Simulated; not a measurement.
Consider NaPH3NO3.

Input

```
crystal:
  lattice:
    - [5.8062580308, 0.0, 0.0]
    - [-2.9031290154, 5.0283669556, 0.0]
    - [0.0, 0.0, 6.141052]
  atoms:
    - { symbol: Na, position: [0.0, 0.0, 0.999307] }
    - { symbol: Na, position: [0.0, 0.0, 0.499307] }
    - { symbol: H, position: [0.491769, 0.646781, 0.662469] }
    - { symbol: H, position: [0.155012, 0.508231, 0.662469] }
    - { symbol: H, position: [0.353219, 0.844988, 0.662469] }
    - { symbol: H, position: [0.508231, 0.353219, 0.162469] }
    - { symbol: H, position: [0.844988, 0.491769, 0.162469] }
    - { symbol: H, position: [0.646781, 0.155012, 0.162469] }
    - { symbol: P, position: [0.3333333333, 0.6666666667, 0.307647] }
    - { symbol: P, position: [0.6666666667, 0.3333333333, 0.807647] }
    - { symbol: "N", position: [0.3333333333, 0.6666666667, 0.601767] }
    - { symbol: "N", position: [0.6666666667, 0.3333333333, 0.101767] }
    - { symbol: O, position: [0.147964, 0.773141, 0.249994] }
    - { symbol: O, position: [0.625177, 0.852036, 0.249994] }
    - { symbol: O, position: [0.226859, 0.374823, 0.249994] }
    - { symbol: O, position: [0.852036, 0.226859, 0.749994] }
    - { symbol: O, position: [0.374823, 0.147964, 0.749994] }
    - { symbol: O, position: [0.773141, 0.625177, 0.749994] }
kpoints:
  mp_grid: { grid: [5, 5, 4] }
scf:
  occupations: { method: fermi_dirac, width: 0.02 }
hamiltonian:
  xc: pbe
  pseudopotentials: { kind: paw }
output:
  forces: true
  stress: true
  populations: true
  efg:
    quadrupole_moments_barn: { Na: 0.104, H: 0.00285783, "N": 0.02044, O: -0.02558 }
    contact_densities: true
  write_density: true
  write_potential: true
  elf: true
  volumetric_format: npy
```

Run with:

```sh
dft run input.yaml --threads 1 --pin off --max-ram 2560MiB --backend cpu --events-out ev --progress --plain --runs-dir out
```

Below, planes, directions and counts refer to the conventional cell (a = 5.81 Å, b = 5.81 Å, c = 6.14 Å, α = 90.00°, β = 90.00°, γ = 120.00°).

Space group P6₃; a cell that goes back to a database of computed crystals (as listed there, or changed since), not necessarily the ambient phase.

Computed with DFT, PBE, plane-wave PAW, default files, scalar-relativistic.

> What will maps of the valence pseudo-density and electron localisation function show?

N–H (1.05 Å): ρ at the midpoint is about 2.8 e/Å³; the ELF climbs to about 1 towards the hydrogen, as it does in any bond to H; an ordinary covalent bond to hydrogen.
P–N (1.81 Å): ρ at the midpoint is about 1.2 e/Å³; the ELF peaks at about 0.95 between the atoms: a shared but strongly polarised pair.

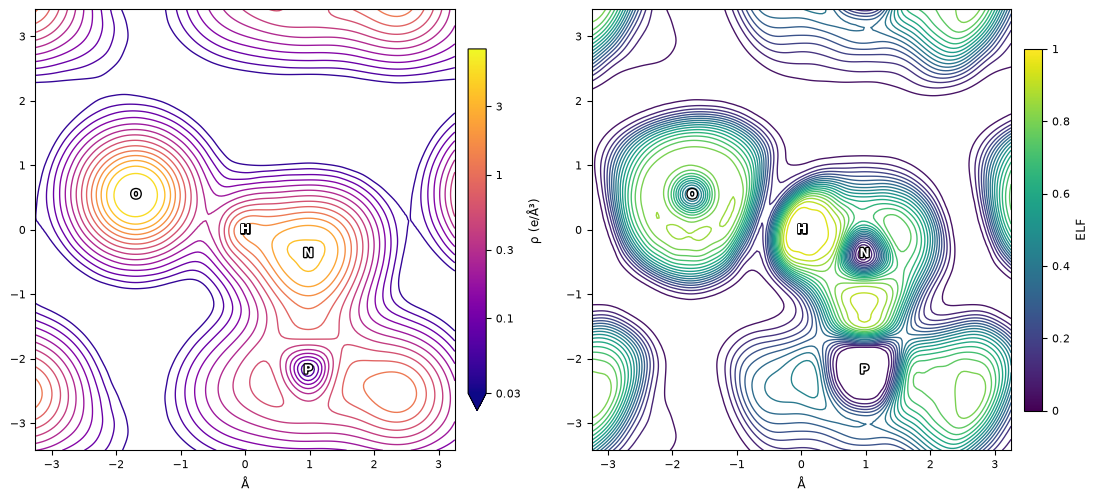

Computed valence pseudo-density and electron localisation function on the (100) plane of the conventional cell, in this order. Atoms just off the plane (O, 0.6 Å away) can leave unmarked features too.

The density is the valence pseudo-density of a PAW calculation; it isn't the true density close to the nuclei.

Cost: the run behind this (18 atoms in its input) took 14 s (wall time) on one thread of Intel Xeon Platinum 8488C (Sapphire Rapids). The host was shared with other jobs. The program was a development build.
